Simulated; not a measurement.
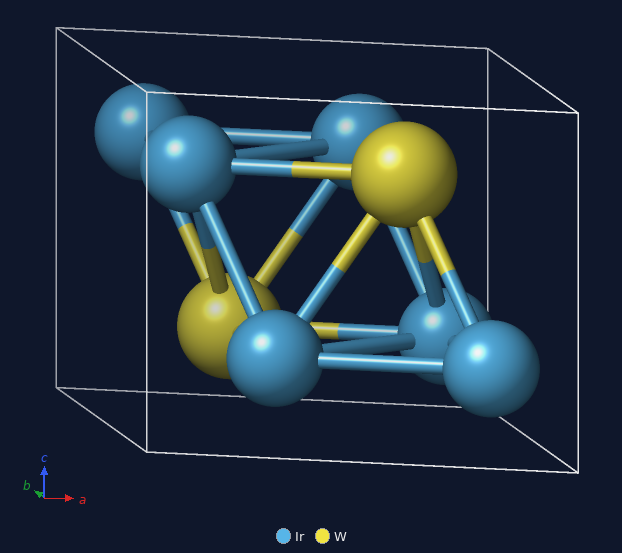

Ball-and-stick drawing of the structure, looking slightly off an axis. The lines enclose the conventional unit cell; boundary atoms appear with their images.

Size of the cell: a = 5.49 Å, b = 5.49 Å, c = 4.38 Å, α = 90.00°, β = 90.00°, γ = 120.00°.

A stick is drawn for Ir–Ir up to 3.03 Å, Ir–W up to 3.03 Å (cut-off distances).

Q: Count the atoms and give the formula.

A: Ir3W. The cell holds 6 Ir, 2 W, counting shared atoms by their share.

Q: Which space group does it belong to?

A: P6_3/mmc (No. 194), with Ir on 6h and W on 2c.

Q: Describe the connectivity.

A: The bonds build a three-dimensional framework.

Origin of the cell: a structure listed in the Materials Project. It was relaxed at fixed volume with DFT PBE, scalar-relativistic, plane waves, PAW.

At this level of theory the cell isn't at rest (compressed, at 12 GPa), so its distances can differ from those at equilibrium, the more so the softer the solid.

Run time: the PBE fixed-volume relaxation behind this (8 atoms in its input) took 2.7 min of wall time on one thread of Intel Xeon Platinum 8488C (Sapphire Rapids), with a peak memory of 0.89 GiB. The host was shared with other jobs. The program was a development build.
